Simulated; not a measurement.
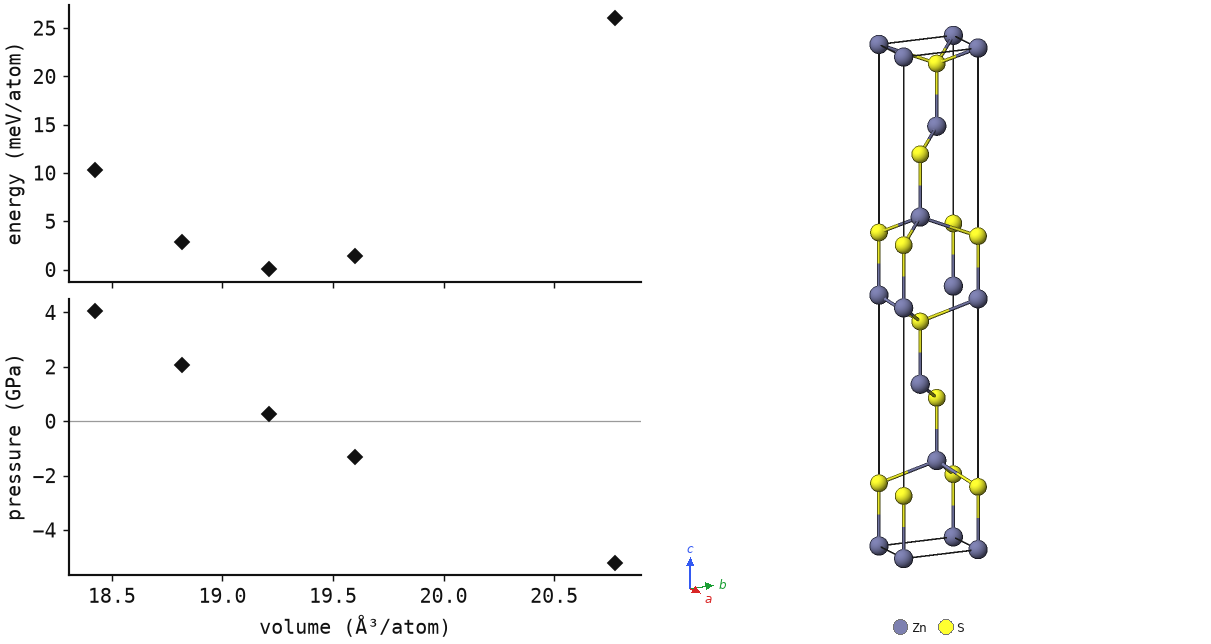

The plot gives the computed energy and pressure against volume for ZnS, space group P6_3mc (No. 186). The conventional cell is drawn beside the plot.

Cell as given: a = 3.812 Å, b = 3.812 Å, c = 18.690 Å, α = 90.00°, β = 90.00°, γ = 120.00°; 12 atoms.

How it was computed, with an electronic-structure code: plane-wave DFT, no spin polarisation; energies at scaled volumes of the given cell, shape and fractions fixed, counted from the fit's minimum, third-order Birch-Murnaghan fit. Level: r2SCAN with D3(BJ).

```csv
setting,value
k mesh,8×8×2
occupations,Fermi–Dirac
smearing width,0.05 eV
potentials,built-in PAW
wave cutoff,500 eV
density cutoff,2000 eV
```

The points at volume 19.99 Å³/atom and 20.38 Å³/atom are left out of the plot. What values does the calculation give there?

```tsv
volume (Å³/atom)	energy (meV/atom)	pressure (GPa)
19.99	6.39	-2.76
20.38	14.74	-4.04
```

Caveats: the atomic fractions, and in a volume scan the shape, are frozen while scaling, which makes layered, chain and framework solids too stiff.

Cost: a run of the r2SCAN+D3(BJ) equation of state behind this (12 atoms in its input) took 3 min (wall time) on 2 threads of Intel Xeon Platinum 8375C (Ice Lake). The host was shared with other jobs. The program was a development build.
